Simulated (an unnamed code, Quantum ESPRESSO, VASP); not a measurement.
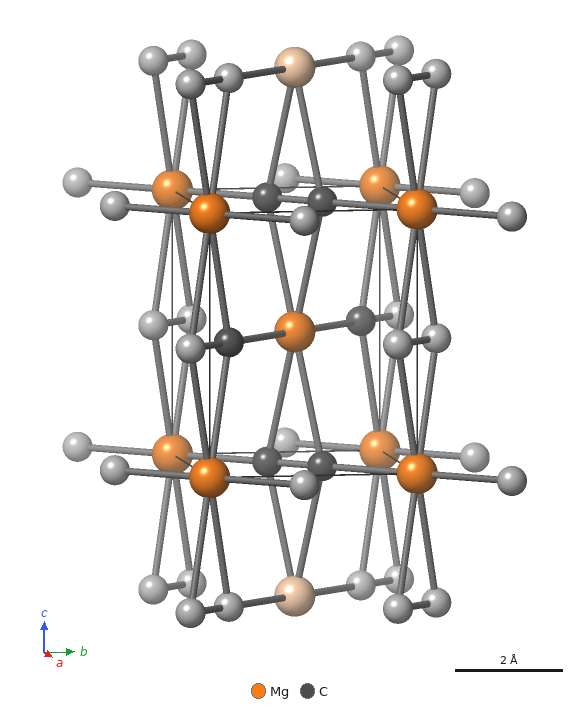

MgC2, space group P4₂/mnm (No. 136), a = 3.951 Å, b = 3.951 Å, c = 4.987 Å, α = 90.00°, β = 90.00°, γ = 90.00°. The figure gives a ball-and-stick picture of the atoms, viewed slightly off an axis. One conventional unit cell is outlined, and atoms on its boundary appear in each equivalent place. Every bond is drawn to its end, so some atoms lie outside the box, in fainter colours. The cell is a structure listed in the Materials Project. It needn't be the stable form of this composition.

One fixed geometry in three programs or potential sets. Alike in all runs: functional PBE; k mesh 7 × 7 × 6 on the run's cell of 6 atoms; occupations fermi-dirac, width 0.05 eV; no spin polarisation; no spin-orbit coupling.

| program | gap (eV) | pressure (GPa) |
| --- | --- | --- |
| VASP (PBE potentials, release 64 Mg, C) | 2.59 | -0.4 |
| unnamed code (unnamed-code PAW) | 2.59 | -0.3 |
| Quantum ESPRESSO (SSSP 1.3 efficiency) | ? | ? |

**What does Quantum ESPRESSO (SSSP 1.3 efficiency) give?**

A gap of 2.59 eV and a pressure of -0.5 GPa. The other rows span 2.59 to 2.59 eV and -0.4 to -0.3 GPa.

**Is this cell larger or smaller than the equilibrium cell of this functional?**

Larger: all pressures given are negative (-0.5 to -0.3 GPa), so its volume would shrink, by the pressure over the bulk modulus to first order.

Gaps are the least found on the k-mesh, which misses some points of high symmetry; where the band edges lie there, the true gap is smaller, at times by an eV. Plane-wave pressures hold the error of each finite cutoff.

Caveat: semilocal functionals give gaps below the measured ones.

Run times:

- VASP: started by `mpirun -np 1 vasp_std > vasp.out`.
- unnamed code: 4.5 s of wall time on 2 threads of an Arm Neoverse N1, started by `dft run input.yaml --threads 2 --pin off --max-ram 5120MiB --backend cpu --events-out ev --progress --plain --runs-dir out`.

Each run was timed once on a host shared with other jobs, which can slow it. A run may also have computed things that aren't shown. The unnamed code was a development build. Quantum ESPRESSO was version 7.5.
